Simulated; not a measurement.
## Two runs on Ti

System: Ti (Im-3m, 1 atom in the cell).
Method of run A: Kohn-Sham DFT of a periodic cell, LDA, built-in PAW, no spin polarisation.

The structure derives from an entry of the Crystallography Open Database. Text and figures count atoms from 1; the logs count them from 0 in places.

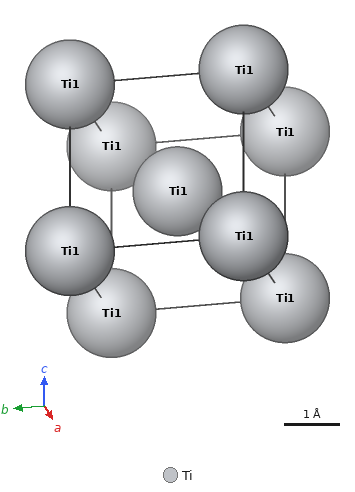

Figure 1. The input geometry (spheres-only view of the cell 2 times as large as that of the calculation, set on its symmetry axes, seen at an oblique angle; atoms are numbered from 1 in the order of the input). An atom can appear more than once, as a periodic image.

Input file, run A:
```yaml
crystal:
  lattice:
    - [-1.641, 1.641, 1.641]
    - [1.641, -1.641, 1.641]
    - [1.641, 1.641, -1.641]
  atoms:
    - { symbol: Ti, position: [0.0, 0.0, 0.0] }
hamiltonian:
  xc: lda
  pseudopotentials: { kind: paw }
kpoints:
  mp_grid: { grid: [11, 11, 11] }
scf:
  occupations: { method: fermi_dirac, width: 0.05 }
output:
  forces: true
  stress: true
  eigenvalues: true
relax:
  f_tol: 0.01
  max_steps: 40
  cell: { stress_tol: 0.05 }
```

Launched with:
```bash
dft run input.yaml --threads 2 --pin off --max-ram 5632MiB --backend cpu --events-out ev --progress --plain --runs-dir out
```

Hardware: 2 threads of Intel Xeon @ 2.50GHz (Skylake/Cascade Lake), 96 GiB of memory available, shared host.

Output, shortened to warnings, some set-up lines, iterations and results (run A):
```
Basis set: ecut = 420 eV, 369 PW (Γ)
Symmetry: 48 space group operations
k-points: 56 of 1331
Initial density: superposition of atomic densities (neutral atoms: chi_scale 0, normalization atom), corrected by the library's trained network
[...]
SCF iter   1: F=—  HF=-2450.154354 eV  |F-HF|=—  |Δ(HF+E_count)|=         —  Δρ=5.72e-3  dr2=3.78e-3  ethr=1.77e-3  ⟨swp⟩=4.5  Hψ=3007  notcnv=0
SCF iter   2: F=—  HF=-2450.153723 eV  |F-HF|=—  |Δ(HF+E_count)|=   6.30e-4  Δρ=2.93e-3  dr2=7.00e-4  ethr=3.15e-5  ⟨swp⟩=1.0  Hψ=1008  notcnv=0
SCF iter   3: F=—  HF=-2450.153736 eV  |F-HF|=—  |Δ(HF+E_count)|=   1.25e-5  Δρ=1.08e-3  dr2=2.19e-4  ethr=5.83e-6  ⟨swp⟩=2.3  Hψ=1050  notcnv=0
SCF iter   4: F=—  HF=-2450.153666 eV  |F-HF|=—  |Δ(HF+E_count)|=   6.96e-5  Δρ=1.09e-4  dr2=5.95e-7  ethr=1.83e-6  ⟨swp⟩=2.7  Hψ=900  notcnv=0
SCF iter   5: F=—  HF=-2450.153666 eV  |F-HF|=—  |Δ(HF+E_count)|=   2.29e-7  Δρ=1.22e-5  dr2=2.97e-8  ethr=4.96e-9  ⟨swp⟩=2.1  Hψ=876  notcnv=0
[... 35 lines ...]
SCF iter   2: F=—  HF=-2450.221356 eV  |F-HF|=—  |Δ(HF+E_count)|=   1.93e-9  Δρ=1.55e-6  dr2=1.25e-10  ethr=2.34e-11  ⟨swp⟩=2.0  Hψ=812  notcnv=0
SCF iter   3: F=—  HF=-2450.221356 eV  |F-HF|=—  |Δ(HF+E_count)|=   1.07e-9  Δρ=1.36e-6  dr2=2.14e-10  ethr=1.00e-12  ⟨swp⟩=5.2  Hψ=2013  notcnv=0
SCF iter   4: F=-2450.221356 eV  HF=-2450.221356 eV  |F-HF|=9.09e-13  |Δ(HF+E_count)|=  7.32e-11  Δρ=1.13e-7  dr2=1.03e-12  ethr=1.00e-12  ⟨swp⟩=3.2  Hψ=2300  notcnv=0
SCF 7 converged in 4 iterations: F = -2450.221356 eV  dr2 = 1.03e-12
relax step   7: F+E_penalty+E_count = -2450.22135640 eV  Δ(F+E_penalty+E_count) = -1.054e-9 eV  max|allowed force component| = 0.000e0 eV/Å  Δτ_max = 0.0000 Å  P = +0.000 GPa …
basis re-selected at this cell: Δ(F+E_penalty+E_count) = -1.054e-9 eV, ΔP = -0.000 GPa vs the last step (what re-selecting the basis moved, of the pressure what is left beyond the Pulay correction that the steps carried, after the strain that the cell walked since its last selection, with what the …
SCF converged after 4 iterations
Free energy (F): -2450.221356 eV
Harris-Foulkes:  -2450.221356 eV  (|F-HF|=9.09e-13)
Internal energy: -2450.204874 eV  (E = F + TS)
E sigma→0 (E₀):  -2450.213115 eV
Entropy (-TS):   -0.016483 eV (-16.483 meV/atom)
Fermi energy:    14.262985 eV
--- Per-component energies (eV) ---
  E_band       = -138.590565
  E_kinetic    = 274.939035
  E_local      = -767.131496  (includes V_loc(G=0)·N_el)
  E_nonlocal   = 12.723385
  E_hartree    = 317.998634
  E_xc         = -97.265406
  E_vxc        = -122.435736  (∫ρ·V_xc dr)
  E_paw        = -999.610243  (= ΣΔE_a)
  E_vpaw       = -172.683104  (= ΣTr[D̂ρ^β])
  E_aug_tail   = 0.000099  (compensation charges beyond the density's cutoff)
  E_ewald      = -1192.184833
  E_core_change = 0.325950  (= ΣΔE_core)
  E_smearing   = -0.016483  (= −TS)
  E_closure    = -0.000000  (closes the sum)
  Σ components = -2450.221356   (vs F -2450.221356, Δ=0.00e0)
--- Forces (eV/Å), atoms counted from 1 ---
  atom   1  Ti    -0.00000000     0.00000000     0.00000000
  max |Σ_I F_I| component: 1.40e-31 eV/Å
--- Stress (GPa, compression-positive) ---
        0.000264       0.000000      -0.000000
       -0.000000       0.000264       0.000000
        0.000000       0.000000       0.000264
  P = ⅓ Tr σ = 0.0003 GPa (0.003 kbar)
--- Relaxed structure (5 steps of the walk, 5 accepted, 2 SCFs on fresh bases) ---
  F+E_penalty+E_count = -2450.22135640 eV   max|allowed force component| = 0.000e0 eV/Å   (the final SCF, on the basis selected at the relaxed cell)
  cell:  # Å, volume = 15.8497 Å³
    - [-1.5824158475136467, 1.5824158475136467, 1.5824158475136467]
    - [1.5824158475136467, -1.5824158475136467, 1.5824158475136467]
    - [1.5824158475136467, 1.5824158475136467, -1.5824158475136467]
  atoms:
    - { symbol: Ti, position: [0.0, 0.0, 0.0] }
```

The input of run B differs as follows (lines with − go, lines with + come):
```diff
+  mixing: { algorithm: broyden, beta: 1.0, ndim: 1, preconditioner: none }
+  max_iter: 80
```

How does run B compare with run A?

Both reach the same energy, so the change doesn't alter the result. The SCF takes 33 iterations over all geometry steps against 31.

Output, shortened to warnings, some set-up lines, iterations and results (run B):
```
Basis set: ecut = 420 eV, 369 PW (Γ)
Symmetry: 48 space group operations
k-points: 56 of 1331
Initial density: superposition of atomic densities (neutral atoms: chi_scale 0, normalization atom), corrected by the library's trained network
[...]
SCF iter   1: F=—  HF=-2450.154354 eV  |F-HF|=—  |Δ(HF+E_count)|=         —  Δρ=5.72e-3  dr2=3.78e-3  ethr=1.77e-3  ⟨swp⟩=4.5  Hψ=3007  notcnv=0
SCF iter   2: F=—  HF=-2450.154001 eV  |F-HF|=—  |Δ(HF+E_count)|=   3.53e-4  Δρ=2.35e-3  dr2=1.07e-3  ethr=3.15e-5  ⟨swp⟩=1.0  Hψ=1008  notcnv=0  κ⁻¹=1.0e0(r=1)
SCF iter   3: F=—  HF=-2450.153923 eV  |F-HF|=—  |Δ(HF+E_count)|=   7.75e-5  Δρ=2.12e-3  dr2=7.24e-4  ethr=8.91e-6  ⟨swp⟩=2.0  Hψ=1104  notcnv=0  κ⁻¹=1.0e0(r=1)
SCF iter   4: F=—  HF=-2450.153670 eV  |F-HF|=—  |Δ(HF+E_count)|=   2.54e-4  Δρ=2.08e-4  dr2=5.24e-6  ethr=6.04e-6  ⟨swp⟩=2.1  Hψ=1019  notcnv=0  κ⁻¹=1.0e0(r=1)
SCF iter   5: F=—  HF=-2450.153666 eV  |F-HF|=—  |Δ(HF+E_count)|=   3.75e-6  Δρ=2.74e-5  dr2=7.57e-8  ethr=8.33e-10  ⟨swp⟩=3.1  Hψ=2223  notcnv=0  κ⁻¹=1.0e0(r=1)
[... 37 lines ...]
SCF iter   2: F=—  HF=-2450.221356 eV  |F-HF|=—  |Δ(HF+E_count)|=  6.23e-10  Δρ=7.34e-7  dr2=8.55e-11  ethr=1.07e-12  ⟨swp⟩=2.5  Hψ=860  notcnv=0  κ⁻¹=1.0e0(r=1)
SCF iter   3: F=—  HF=-2450.221356 eV  |F-HF|=—  |Δ(HF+E_count)|=  2.46e-11  Δρ=3.10e-7  dr2=1.18e-11  ethr=1.00e-12  ⟨swp⟩=2.1  Hψ=818  notcnv=0  κ⁻¹=1.0e0(r=1)
SCF iter   4: F=-2450.221356 eV  HF=-2450.221356 eV  |F-HF|=0.00e0  |Δ(HF+E_count)|=  4.55e-12  Δρ=3.81e-8  dr2=1.49e-13  ethr=1.00e-12  ⟨swp⟩=4.6  Hψ=1862  notcnv=0
SCF 7 converged in 4 iterations: F = -2450.221356 eV  dr2 = 1.49e-13
relax step   7: F+E_penalty+E_count = -2450.22135641 eV  Δ(F+E_penalty+E_count) = -2.001e-11 eV  max|allowed force component| = 0.000e0 eV/Å  Δτ_max = 0.0000 Å  P = +0.000 …
basis re-selected at this cell: Δ(F+E_penalty+E_count) = -2.001e-11 eV, ΔP = -0.000 GPa vs the last step (what re-selecting the basis moved, of the pressure what is left beyond the Pulay correction that the steps carried, after the strain that the cell walked since its last selection, with what the …
SCF converged after 4 iterations
Stability not checked: this state was not tested for a lower state beside it, because the mixer in use, unlike msr1, does not test its closes by its own steps (another_mixer; see scf.mixing.algorithm and scf.lower_state_search)
Free energy (F): -2450.221356 eV
Harris-Foulkes:  -2450.221356 eV  (|F-HF|=0.00e0)
Internal energy: -2450.204874 eV  (E = F + TS)
E sigma→0 (E₀):  -2450.213115 eV
Entropy (-TS):   -0.016483 eV (-16.483 meV/atom)
Fermi energy:    14.262995 eV
--- Per-component energies (eV) ---
  E_band       = -138.590432
  E_kinetic    = 274.939048
  E_local      = -767.131157  (includes V_loc(G=0)·N_el)
  E_nonlocal   = 12.723383
  E_hartree    = 317.998520
  E_xc         = -97.265412
  E_vxc        = -122.435743  (∫ρ·V_xc dr)
  E_paw        = -999.610243  (= ΣΔE_a)
  E_vpaw       = -172.683115  (= ΣTr[D̂ρ^β])
  E_aug_tail   = 0.000099  (compensation charges beyond the density's cutoff)
  E_ewald      = -1192.185062
  E_core_change = 0.325950  (= ΣΔE_core)
  E_smearing   = -0.016483  (= −TS)
  E_closure    = 0.000000  (closes the sum)
  Σ components = -2450.221356   (vs F -2450.221356, Δ=0.00e0)
--- Forces (eV/Å), atoms counted from 1 ---
  atom   1  Ti    -0.00000000    -0.00000000     0.00000000
  max |Σ_I F_I| component: 2.21e-32 eV/Å
--- Stress (GPa, compression-positive) ---
        0.000336       0.000000      -0.000000
        0.000000       0.000336       0.000000
        0.000000       0.000000       0.000336
  P = ⅓ Tr σ = 0.0003 GPa (0.003 kbar)
--- Relaxed structure (5 steps of the walk, 5 accepted, 2 SCFs on fresh bases) ---
  F+E_penalty+E_count = -2450.22135641 eV   max|allowed force component| = 0.000e0 eV/Å   (the final SCF, on the basis selected at the relaxed cell)
  cell:  # Å, volume = 15.8497 Å³
    - [-1.5824155438582395, 1.5824155438582395, 1.5824155438582395]
    - [1.5824155438582395, -1.5824155438582395, 1.5824155438582395]
    - [1.5824155438582395, 1.5824155438582395, -1.5824155438582395]
  atoms:
    - { symbol: Ti, position: [0.0, 0.0, 0.0] }
```

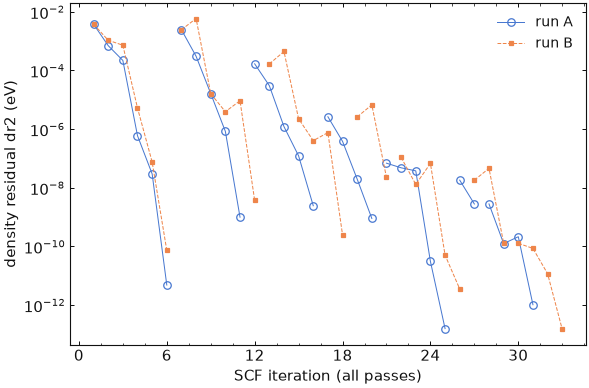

Figure 2. Convergence of the two runs: density residual dr2 against the SCF iteration. A break in a curve parts two SCF passes. Run A takes 31 iterations in all, and run B takes 33.

The two runs side by side:

| quantity | run A | run B |
| --- | --- | --- |
| outcome | converged | converged |
| free energy per atom (eV) | −2450.2214 | −2450.2214 |
| energy per atom, smearing taken to zero (eV) | −2450.2131 | −2450.2131 |
| gap on the mesh (eV) | 0.00 | 0.00 |
| pressure (GPa) | 0.00 | 0.00 |
| largest force (eV/Å) | 0.000 | 0.000 |
| SCF iterations | 31 | 33 |
| irreducible k-points | 56 | 56 |
| wall time (shared host) | 3.6 s | 3.3 s |

For run B: The input was spoiled on purpose: mixing far too strong (`scf.mixing`). It hardly changed the energy here: the run converged to that of the sound run within 1 meV per atom.
